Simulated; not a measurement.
## Energy of Ta along a strain of the cell

System: Ta (I4/mmm, 1 atom in the cell).
Method: DFT r2SCAN, scalar-relativistic, plane waves, PAW, no spin polarisation.

The 9 runs differ only in the geometry, by a strain of the cell at fixed fractional positions. Against run 5, the strain is εxx = η. The structure derives from an entry of the Crystallography Open Database.

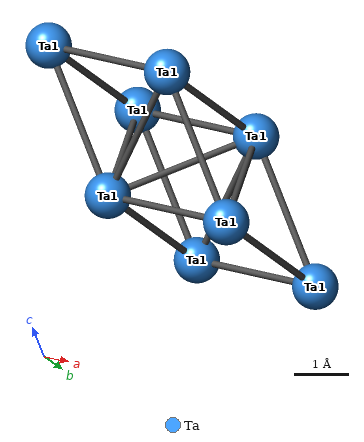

Figure 1. The structure of run 5 (ball-and-stick view of the reduced cell, seen at an oblique angle; atoms are numbered from 1 in the order of the input).

## Input of run 5
```yaml
crystal:
  lattice:
    - [0.0, 2.11, 2.11]
    - [2.16275, 0.0, 2.11]
    - [2.16275, 2.11, 0.0]
  atoms:
    - { symbol: Ta, position: [0.0, 0.0, 0.0] }
basis:
  ecutwfc: 500
kpoints:
  mp_grid: { grid: [20, 20, 20] }
hamiltonian:
  xc: r2scan
scf:
  occupations: { method: gaussian, width: 0.15 }
output:
  forces: true
  stress: true
  eigenvalues: true
```

Lattice vectors (Å) and fractional positions of run 5:
```
   0.000000    2.110000    2.110000
   2.162750    0.000000    2.110000
   2.162750    2.110000    0.000000
Ta  0.000000  0.000000  0.000000
```

Run 7 differs from it as follows:
```diff
-    - [2.16275, 0.0, 2.11]
-    - [2.16275, 2.11, 0.0]
+    - [2.26825, 0.0, 2.11]
+    - [2.26825, 2.11, 0.0]
```

## Results, with one run withheld

```csv
run,strain parameter η (%),"free energy per atom, from the lowest run given (meV)",pressure (GPa)
1,−12.1951,30.31,20.32
2,−9.7561,14.26,14.11
3,−7.3171,5.34,8.53
4,−4.8780,0.00,3.33
5,0.0000,10.29,−6.30
6,2.4390,29.66,−10.53
7,4.8780,?,?
8,6.0976,75.51,−16.15
9,7.3171,95.27,−17.82
```

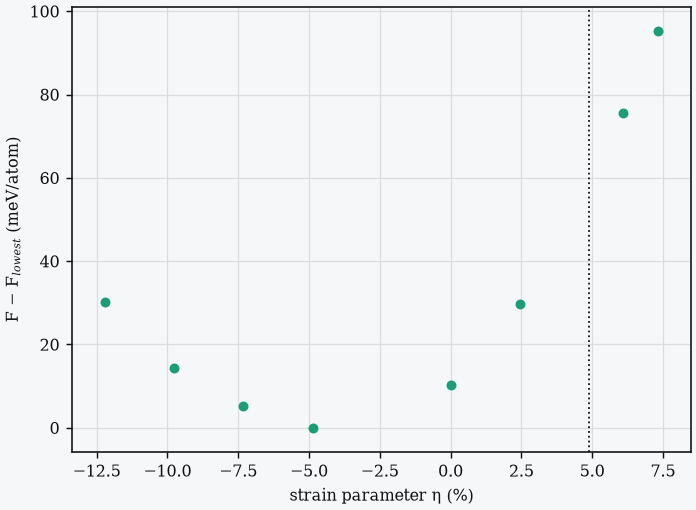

Figure 2. Free energy per atom of the runs given; the dotted line marks run 7.

What should run 7 give?

A cubic polynomial in the coordinate, fitted to the 8 runs given, misses them by at most 0.83 meV per atom. With x = η + 2.2866, it reads F = 1.9955 + 2.4464 x + 0.64878 x² + 0.011678 x³ (meV per atom). At run 7 it gives 57.12 meV per atom, and the run itself gives 58.05. The fit has its minimum at η = −4.2792 %.

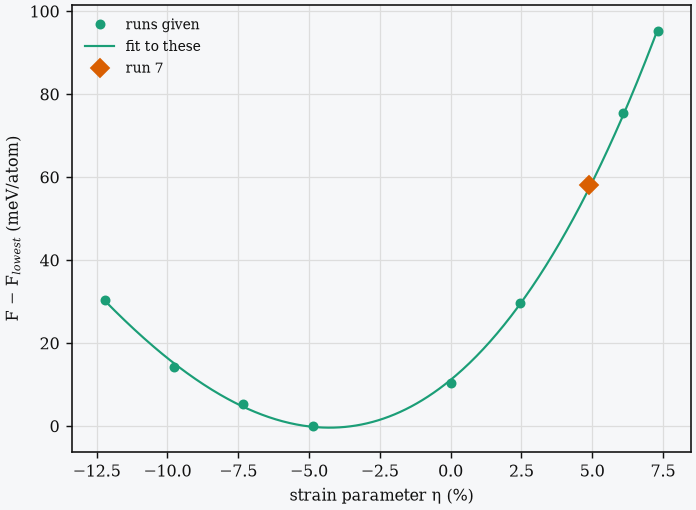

Figure 3. The fit and the withheld run.

## Output, shortened to warnings, some set-up lines, iterations and results (run 7)
```
Basis set: ecut = 500 eV, 533 PW (Γ), exchange–correlation on 96×96×96 points (64 copies of the dense FFT grid, shifted against one another)
Symmetry: 16 space group operations
k-points: 641 of 8000
Initial density: superposition of atomic densities (neutral atoms: chi_scale 0, normalization atom), corrected by the library's trained network
[...]
SCF iter   1: F=—  HF=-9944.010465 eV  |F-HF|=—  |Δ(HF+E_count)|=         —  Δρ=6.78e-3  dr2=3.26e-3  dr2_τ=1.31e-2  ethr=1.77e-3  ⟨swp⟩=5.0  Hψ=41451  notcnv=0
SCF iter   2: F=—  HF=-9944.022821 eV  |F-HF|=—  |Δ(HF+E_count)|=   1.24e-2  Δρ=4.73e-3  dr2=1.88e-3  dr2_τ=3.63e-4  ethr=2.51e-5  ⟨swp⟩=2.8  Hψ=15874  notcnv=0
SCF iter   3: F=—  HF=-9944.024152 eV  |F-HF|=—  |Δ(HF+E_count)|=   1.33e-3  Δρ=5.05e-4  dr2=1.89e-5  dr2_τ=4.73e-5  ethr=1.44e-5  ⟨swp⟩=2.1  Hψ=10924  notcnv=0
SCF iter   4: F=—  HF=-9944.024162 eV  |F-HF|=—  |Δ(HF+E_count)|=   9.79e-6  Δρ=2.60e-4  dr2=4.07e-6  dr2_τ=1.19e-6  ethr=1.46e-7  ⟨swp⟩=2.8  Hψ=11488  notcnv=0
SCF iter   5: F=-9944.024164 eV  HF=-9944.024164 eV  |F-HF|=1.13e-7  |Δ(HF+E_count)|=   2.52e-6  Δρ=2.32e-5  dr2=5.74e-8  dr2_τ=3.41e-8  ethr=3.13e-8  ⟨swp⟩=2.2  Hψ=11224  …
SCF iter   6: F=-9944.024164 eV  HF=-9944.024164 eV  |F-HF|=1.19e-8  |Δ(HF+E_count)|=   1.17e-7  Δρ=1.11e-5  dr2=1.20e-8  dr2_τ=2.40e-9  ethr=4.42e-10  ⟨swp⟩=3.0  Hψ=26211  …
SCF 1 converged in 6 iterations: F = -9944.024164 eV  dr2 = 1.20e-8
SCF converged after 6 iterations
Free energy (F): -9944.024164 eV
Harris-Foulkes:  -9944.024164 eV  (|F-HF|=1.19e-8)
Internal energy: -9944.008188 eV  (E = F + TS)
E sigma→0 (E₀):  -9944.016176 eV
Entropy (-TS):   -0.015976 eV (-15.976 meV/atom)
Fermi energy:    16.522122 eV
--- Per-component energies (eV) ---
  E_band       = -147.841645
  E_kinetic    = 363.056112
  E_local      = -612.489119  (includes V_loc(G=0)·N_el)
  E_nonlocal   = 13.563984
  E_hartree    = 208.178345
  E_xc         = -203.006881
  E_vxc        = -219.904667  (∫ρ·V_xc dr)
  E_paw        = -8422.223531  (= ΣΔE_a)
  E_vpaw       = -119.440482  (= ΣTr[D̂ρ^β])
  E_aug_tail   = 0.000079  (compensation charges beyond the density's cutoff)
  E_vtau       = 11.015137  (kinetic-family band-sum trace: ∫τ·v_τ [+ j·A + Jᵃ·Aᵃ] dr)
  E_ewald      = -1290.330897
  E_core_change = -0.756280  (= ΣΔE_core)
  E_smearing   = -0.015976  (= −TS)
  E_closure    = 0.000000  (closes the sum)
  Σ components = -9944.024164   (vs F -9944.024164, Δ=0.00e0)
--- Forces (eV/Å), atoms counted from 1 ---
  atom   1  Ta     0.00000000     0.00000000     0.00000000
  max |Σ_I F_I| component: 0.00e0 eV/Å
--- Stress (GPa, compression-positive) ---
      -11.153675       0.000000       0.000000
        0.000000     -15.985491      -0.000000
       -0.000000      -0.000000     -15.985491
  P = ⅓ Tr σ = -14.3749 GPa (-143.749 kbar)
```

Notes: Spin–orbit coupling is left out, which matters for Ta.

Cost: 9 timed runs behind this (r2SCAN single point) took 7.4 to 9.1 s of wall time each (median 8.1 s), on one thread (processor not recorded). The program was a development build.
